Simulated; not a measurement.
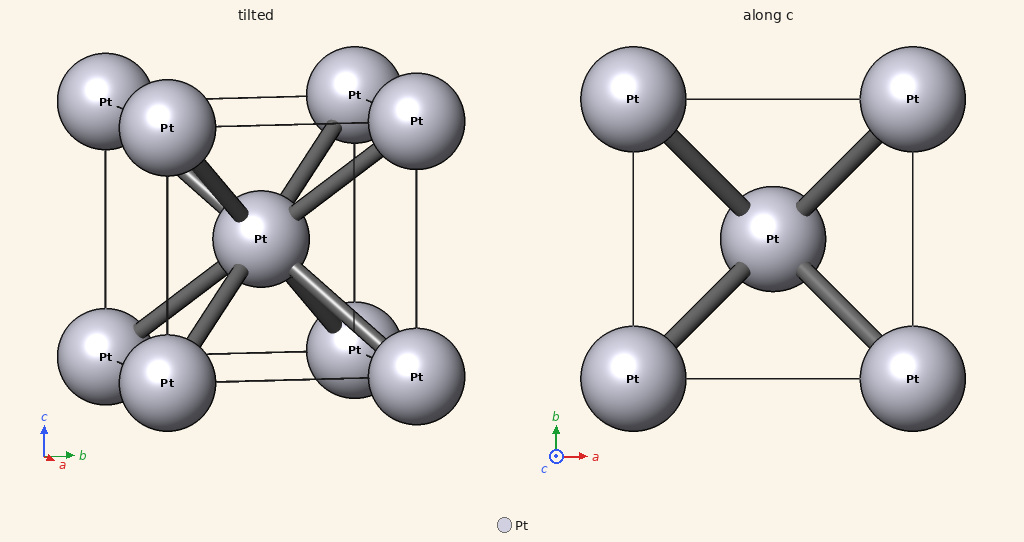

Crystal structure, ball-and-stick style, seen slightly off an axis and along the c axis. The edges of the conventional unit cell are marked.

Pt, space group Im-3m (No. 229), a = 3.01 Å, b = 3.01 Å, c = 3.01 Å, α = 90.00°, β = 90.00°, γ = 90.00°.

Method used: DFT PBEsol, scalar-relativistic, plane waves, PAW. It ran with E_cut = 420 eV, k-points about 0.13 Å⁻¹ apart, Gaussian smearing of 0.15 eV, no spin polarisation.

What does the calculation say: metal or gapped?

No gap: in this calculation bands cross the Fermi level.

Under what pressure is the structure?

The computed pressure is 40.3 GPa (compressed: it would expand).

Its origin is a structure listed in the Materials Project. The cell was then strained or its atoms displaced on purpose. It was the input of a calculation with the program.

At this level of theory the run's own cell isn't at rest (compressed, at 40 GPa), so its distances can differ from those at equilibrium, the more so the softer the solid.

Timing: the PBEsol single point behind this took 6.4 s (wall time) on one thread of Intel Xeon at 2.5 GHz (Skylake/Cascade Lake), with a peak memory of 0.35 GiB. The host was shared with other jobs. The program was a development build.
